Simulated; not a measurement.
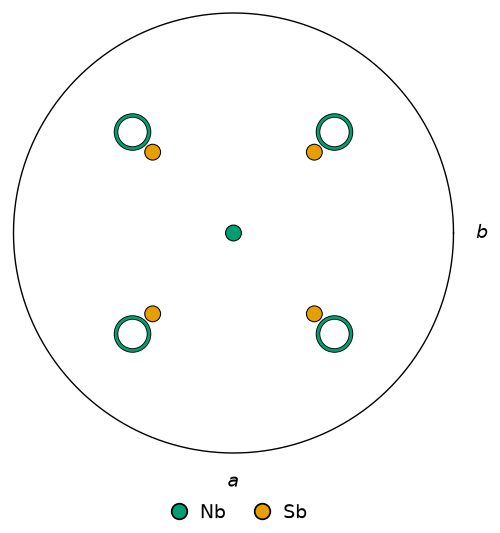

Crystal: NbGeSb, the end point of a relaxation at fixed volume with DFT r2SCAN, scalar-relativistic, plane waves, PAW. Directions from one antimony atom at (0, 1/2, 0.388) to its bonded neighbours, in stereographic projection down c (filled: above the plane of the page or in it, open: below). All values are computed from the atomic coordinates in the standard setting (tolerance 0.002 Å).

Neighbours are counted up to 3.62 Å for Nb, 3.22 Å for Sb; other elements are left out.

```
CELL_PARAMETERS angstrom
3.65058 0.00000 0.00000
0.00000 3.65058 0.00000
0.00000 0.00000 8.09313
ATOMIC_POSITIONS crystal
Nb 0.00000 0.50000 0.75417
Nb 0.50000 0.00000 0.24583
Ge 0.00000 0.00000 0.00000
Ge 0.50000 0.50000 0.00000
Sb 0.00000 0.50000 0.38797
Sb 0.50000 0.00000 0.61203
```

How many neighbours are there, and at what angles?

Answer. 9: 4 Nb at 2.83 Å, 1 Nb at 2.96 Å, 4 Sb at 3.15 Å. Angles between bonds: 55° (4×), 59° (4×), 71° (4×), 80° (4×), 104° (8×), 110° (2×), 114° (4×), 132° (2×), 169° (4×).

What is the site's symmetry in the crystal?

Answer. Point group 4mm (C4v), order 8: one fourfold axis, four mirror planes. In P4/nmm, No. 129, origin choice 1 this is Wyckoff position 2c.

The r2SCAN fixed-volume relaxation behind this (6 atoms in its input) needed 3.6 min of wall time on one thread (processor not recorded). The program was a development build.
